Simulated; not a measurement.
**A Fermi-surface study of LaSb (Fm-3m)**

The calculation's input:

```yaml
crystal:
  lattice:
    - [0.0, 3.245, 3.245]
    - [3.245, 0.0, 3.245]
    - [3.245, 3.245, 0.0]
  atoms:
    - { symbol: La, position: [0.0, 0.0, 0.0] }
    - { symbol: Sb, position: [0.5, 0.5, 0.5] }
basis:
  ecutwfc: 420
kpoints:
  mp_grid: { grid: [10, 10, 10] }
hamiltonian:
  xc: pbe
  pseudopotentials: { kind: paw_fr }
scf:
  occupations: { method: gaussian, width: 0.05 }
output:
  forces: true
  eigenvalues: true
  eigenstates:
    nscf_kmesh: { grid: [28, 28, 28] }
    top_band: c12
    de_dk: true
    localisation: true
  stress: true
checkpoint:
  write: ck
  compress: false
  write_wavefunctions: false
  write_every: 100000
magnetization:
  noncollinear: true
  spin_orbit: true
```

Run with:

```sh
dft run input.yaml --threads 1 --pin off --max-ram 3072MiB --backend cpu --events-out ev --progress --plain --runs-dir out
```

Computed with an electronic-structure code, DFT PBE, spin-orbit coupling, plane waves, PAW; levels and slopes on a dense k mesh at the converged density. Non-magnetic. With an inversion centre and no moment every band is doubly degenerate; a pair is shown and named once. Mesh 28×28×28, interpolated with the band slopes. Unrelaxed database geometry.

## 1. The sheets

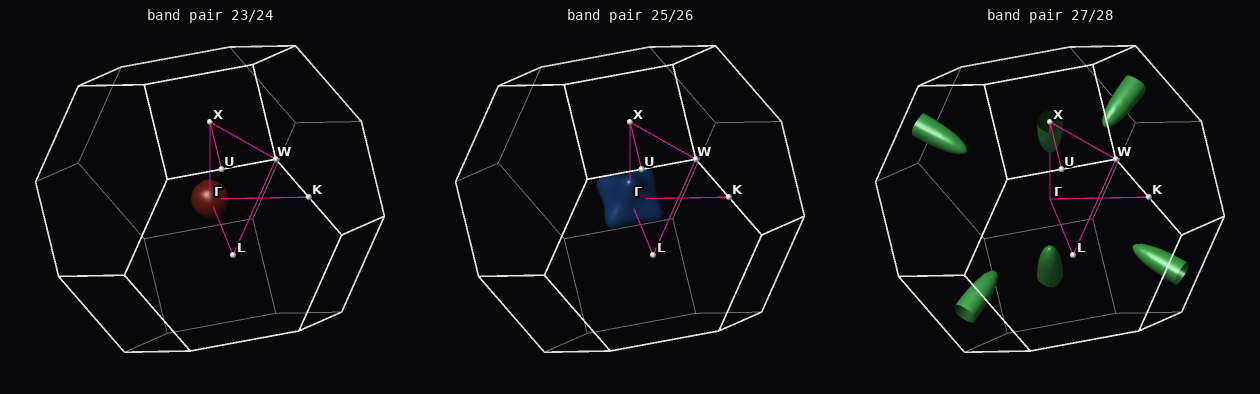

Fermi surface of this crystal. Each panel holds one band. The brighter face of a sheet looks towards empty states.

Q: Summarise the topology of this Fermi surface.

A: Three doubly degenerate bands cross the Fermi level; this is a semimetal: only small electron and hole pockets.

Band pair 23/24: one hole pocket centred at Γ (0.19 % of the zone).
Band pair 25/26: one hole pocket centred at Γ (0.66 % of the zone).
Band pair 27/28: three electron pockets centred at X (each 0.28 % of the zone).
A pocket cut by a face of the zone is counted once with the part on the opposite face.

Q: What does the calculation give for N(E_F) and the Drude plasma frequency?

A: The density of states at the Fermi level is 0.27 states/eV per primitive cell. The intraband plasma frequency is 1.5 eV in all directions.

## 2. Quantum oscillations

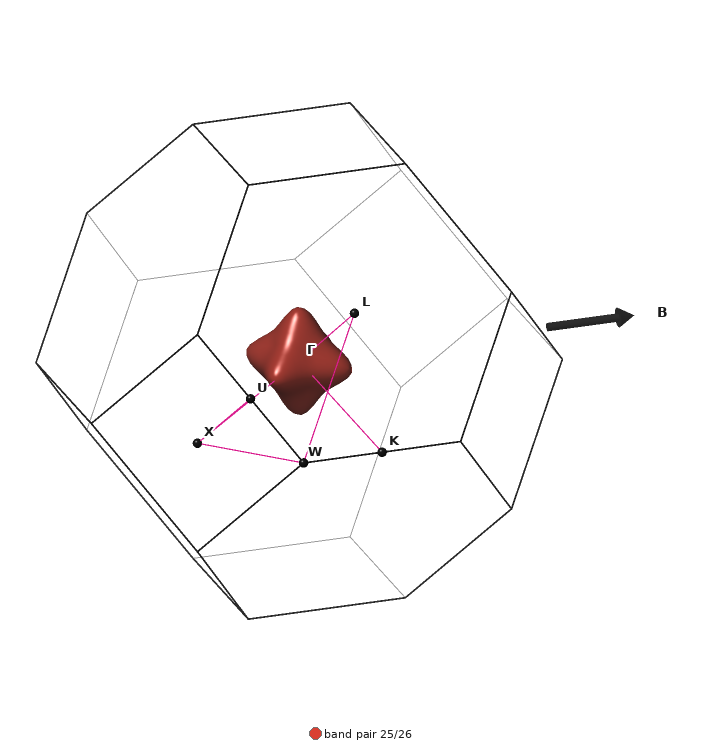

A band of this crystal with a closed pocket at the Fermi level (other bands may have more); the arrow B points along ⟨110⟩. One band is drawn. The brighter face of a sheet looks towards empty states. Conventional cell: a = 6.49 Å, b = 6.49 Å, c = 6.49 Å, α = 90.00°, β = 90.00°, γ = 90.00°.

Q: Estimate the largest cross-section normal to ⟨110⟩, and the quantum-oscillation frequency for a field along ⟨110⟩, of the pocket of band pair 25/26 at Γ.

A: The hole pocket of band pair 25/26 at Γ: about 0.097 Å⁻², so F = ħA/2πe ≈ 1.0 kT; it holds 0.013 holes per cell.

## 3. Cuts and bands

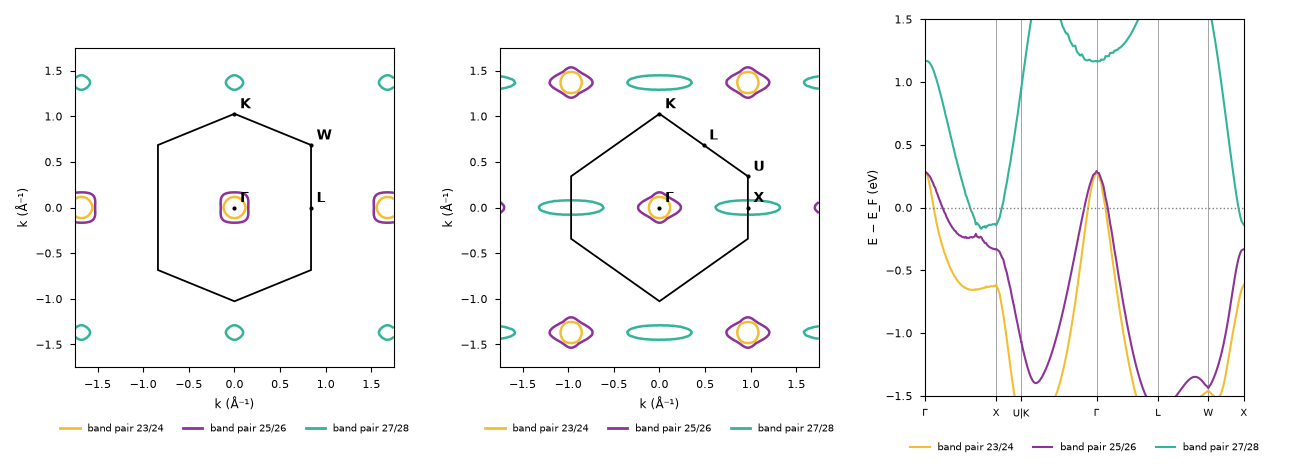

This crystal: cuts through the Fermi surface in the plane through Γ, L and W and the plane through Γ, X and L, and the bands that cross the Fermi level.

Q: For each band, read its level at the labelled points (eV from the Fermi level).

A:
```json
{"band": "band pair 23/24", "Γ": "+0.29", "X": "−0.62", "L": "below", "W": "−1.46"}
{"band": "band pair 25/26", "Γ": "+0.29", "X": "−0.33", "L": "below", "W": "−1.44"}
{"band": "band pair 27/28", "Γ": "+1.17", "X": "−0.14", "L": "above", "W": "above"}
```

Negative values are filled states; "above" and "below" lie outside the plotted window.

## 4. Speeds

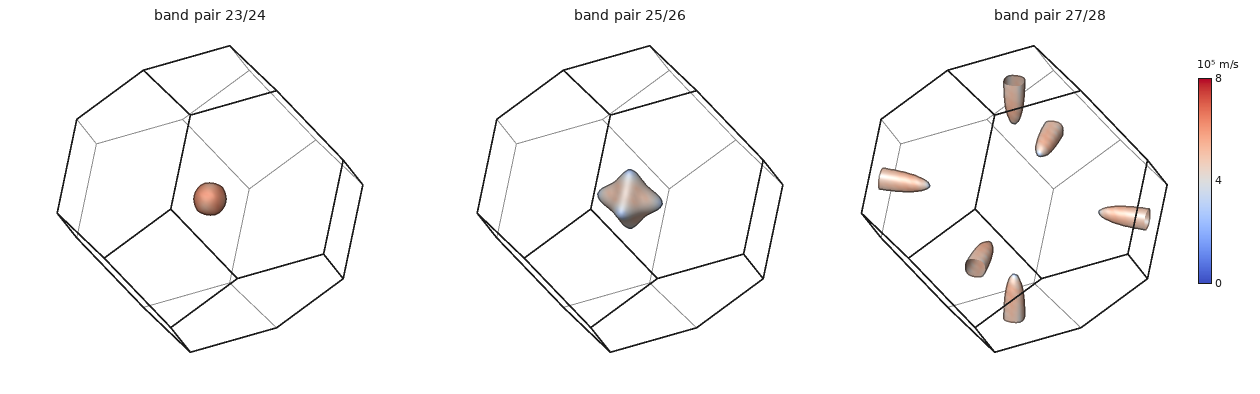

Fermi surface of this crystal, coloured by the Fermi speed.

Q: Give the range and mean of the Fermi speed for each band.

A: Band pair 23/24: 5.1 to 6.2 × 10⁵ m/s over most of the sheet, 5.8 × 10⁵ m/s on average over states. Band pair 25/26: 2.9 to 5.1 × 10⁵ m/s over most of the sheet, 4.2 × 10⁵ m/s on average over states. Band pair 27/28: 4.1 to 5.5 × 10⁵ m/s over most of the sheet, 4.9 × 10⁵ m/s on average over states.

Q: Which of these bands adds most to the density of states at the Fermi level?

A: Band pair 27/28, with 0.15 of 0.27 states/eV per cell.

## 5. Nesting

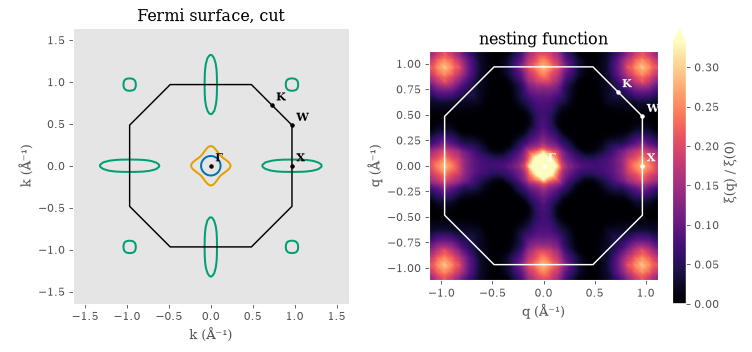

This crystal: a cut of the Fermi surface and the nesting function ξ(q) = Σ δ(ε_k) δ(ε_k+q) over all sheets (each δ a Gaussian as wide as the level changes between mesh points, at least 0.03 eV; heights depend on it), both in the plane through Γ, X and W.

Q: Where does the nesting function have its highest maximum apart from q = 0?

A: The highest maximum lies at X, at q = (0.00, −0.50, −0.50) in units of the primitive reciprocal vectors. It reaches 0.30 of the value at q = 0, against a mean of 0.02. A peak of ξ alone doesn't prove an instability there.

Semilocal functionals overstate band overlaps, so a small overlap like this can be a small gap in truth. Necks and pockets thinner than about two mesh steps aren't resolved, so separate pockets may in truth be joined.

Cost: 13 min on 1 thread of Arm Neoverse N1, on a shared host, peak memory 1.5 GiB.
